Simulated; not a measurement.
System: Ru, space group P6_3/mmc (No. 194).

Starting cell:
```yaml
crystal:
  lattice:
    - [2.70580, 0.00000, 0.00000]
    - [-1.35290, 2.34329, 0.00000]
    - [0.00000, 0.00000, 4.28190]
  atoms:
    - { symbol: Ru, position: [0.33333, 0.66667, 0.25000] }
    - { symbol: Ru, position: [0.66667, 0.33333, 0.75000] }
```

One of the inputs:
```
crystal:
  lattice:
    - [2.7057993342, 0.0, 0.0]
    - [-1.3528996671, 2.343290961, 0.0]
    - [0.0, 0.0, 4.2819]
  atoms:
    - { symbol: Ru, position: [0.3333333333, 0.6666666667, 0.25] }
    - { symbol: Ru, position: [0.6666666667, 0.3333333333, 0.75] }
kpoints:
  mp_grid: { grid: [14, 14, 8] }
  band_path:
    path:
      - [0.0, 0.0, 0.0]
      - [0.5, 0.0, 0.0]
      - [0.3333333333, 0.3333333333, 0.0]
      - [0.0, 0.0, 0.0]
      - [0.0, 0.0, 0.5]
      - [0.5, 0.0, 0.5]
      - [0.3333333333, 0.3333333333, 0.5]
      - [0.0, 0.0, 0.5]
      - [0.5, 0.0, 0.5]
    npoints: 14
scf:
  occupations: { method: fermi_dirac, width: 0.03 }
hamiltonian:
  xc: pbesol
  pseudopotentials: { kind: all_electron, lapw: { basis_error: 0.001 } }
output:
  forces: true
  stress: true
  eigenvalues: true
  fatbands: true
  populations: true
  dos: { projected: true, de: 0.2, e_range: [-14, 8] }
```

Launched with:
```bash
dft run input.yaml --threads 1 --pin off --max-ram 3072MiB --backend cpu --events-out ev --progress --plain --runs-dir out
```

Method: periodic Kohn-Sham DFT of a crystal at fixed atoms, scaled to the stated factor times the given cell, energy less spherical unpolarised free atoms. Level: PBEsol.

method all-electron LAPW; relativity scalar; k mesh 14×14×8; occupations Fermi–Dirac; smearing width 0.03 eV; basis error target 1 (meV/atom); nucleus Gaussian.

V(given) is 13.57 Å³/atom.

What does the calculation give for the energy less free atoms against V/V(given)? The V/V(given) takes the values 0.94, 0.96, 0.98, 0.99, 1.00, 1.01, 1.02, 1.04, 1.06.

A third-order Birch–Murnaghan fit gives V0 = 13.32 Å³/atom, B0 = 348 GPa and B′ = 4.8. The energy less free atoms is −10.1435 eV/atom at V/V(given) 0.94 and −10.0913 eV/atom at 1.06; the lowest computed point is at V/V(given) 0.98 (−10.1713 eV/atom).

```tsv
V/V(given)	energy less free atoms (eV/atom)
0.94	-10.1435
0.96	-10.1642
0.98	-10.1713
0.99	-10.1702
1.00	-10.1663
1.01	-10.1596
1.02	-10.1505
1.04	-10.1251
1.06	-10.0913
```

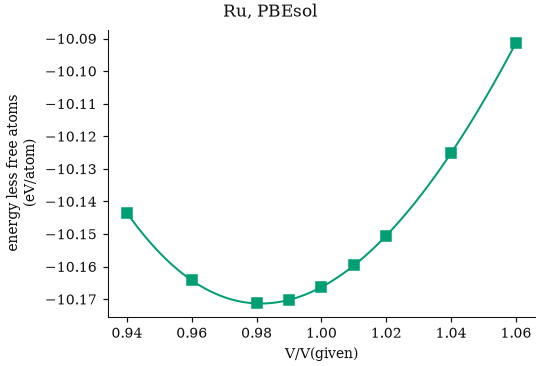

Keep in mind: the atomic fractions, and in a volume scan the shape, are frozen while scaling, which makes layered, chain and framework solids too stiff.

Run times: 9 timed runs behind this (inputs of 2 atoms) needed 19 to 29 s of wall time each (median 21 s), on one thread of Intel Xeon 6975P-C (Granite Rapids). The hosts were shared with other jobs. The program was a development build.
